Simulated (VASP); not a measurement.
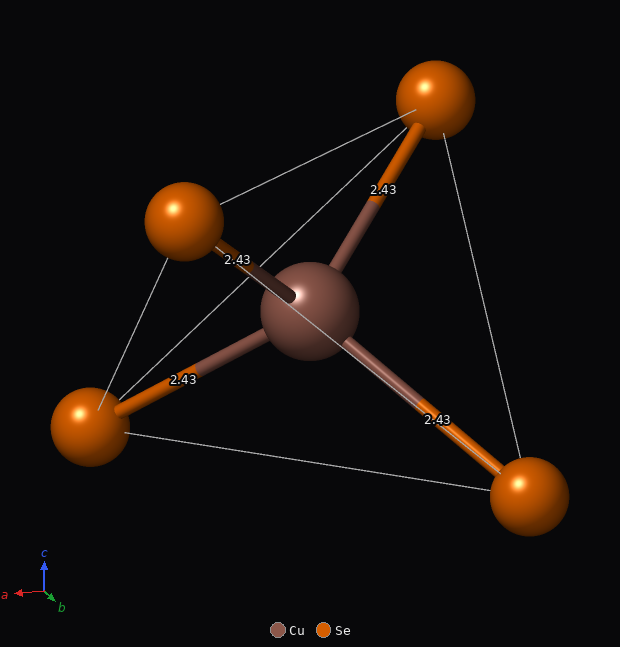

Coordination of Cu in Cu2SnHgSe4 (I-42m); bond lengths in Å. Continuous shape measures are computed against ideal polyhedra (0 is ideal; above about 3 the distortion is strong). Origin: an entry of the Crystallography Open Database, as set up for an electronic-structure calculation.

Name the coordination polyhedron and say how regular it is.

CuSe4: a slightly distorted tetrahedron (coordination number 4, S = 0.37; next best see-saw, S = 7.6).

Estimate τ4 from the two largest angles.

The largest angles are 116.5° and 116.5°, so τ4 = 0.90 (1 for a tetrahedron, 0 for a square plane).

Does the central atom sit at the centroid of its ligands?

Yes, to within 0.01 Å; the site symmetry is -4.

Run time: the PBE single point behind this (8 atoms in its input) took 6.1 min of wall time on one MPI rank of Intel Xeon 6975P-C (Granite Rapids). Command: `mpirun -np 1 vasp_std > vasp.out`. The host was shared with other jobs, which can slow a run.
